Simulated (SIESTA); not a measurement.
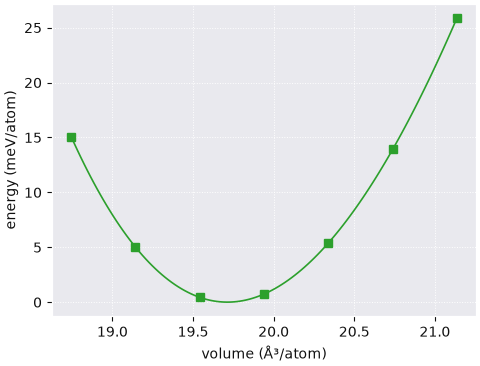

The plot gives the computed energy against volume.

Computed with SIESTA 5.4.2: DFT in numerical atomic orbitals with pseudopotentials, no spin polarisation; energies at scaled volumes of the given cell, shape and fractions fixed, counted from the fit's minimum, third-order Birch-Murnaghan fit. Level: LDA.

**For which of these solids was it computed?**
A. TiAl, Pm-3m (No. 221)
B. MgTe, P6_3/mmc (No. 194)
C. PbO, P4/nmm (No. 129)

C, PbO: energy from 0.43 meV/atom to 25.88 meV/atom, V0 19.71 Å³/atom, B0 92.1 GPa. The others give: TiAl, energy from 0.28 meV/atom to 64.22 meV/atom, V0 15.32 Å³/atom, B0 129 GPa; MgTe, energy from 0.17 meV/atom to 28.92 meV/atom, V0 25.7 Å³/atom, B0 53.7 GPa.

For MgTe, limits of the calculation: mulliken charges of long orbitals; the atomic fractions, and in a volume scan the shape, are frozen while scaling, which makes layered, chain and framework solids too stiff.

For PbO, limits of the calculation: mulliken charges of long orbitals; spin-orbit coupling left out, heavy elements; the atomic fractions, and in a volume scan the shape, are frozen while scaling, which makes layered, chain and framework solids too stiff.

For TiAl, limits of the calculation: mulliken charges of long orbitals.

Timing: 3 timed runs behind this (LDA equation of state; inputs of 2 to 4 atoms) needed 4.4 to 13 min of wall time each, on one thread of various Arm Neoverse and Intel Xeon processors. The hosts were shared with other jobs.
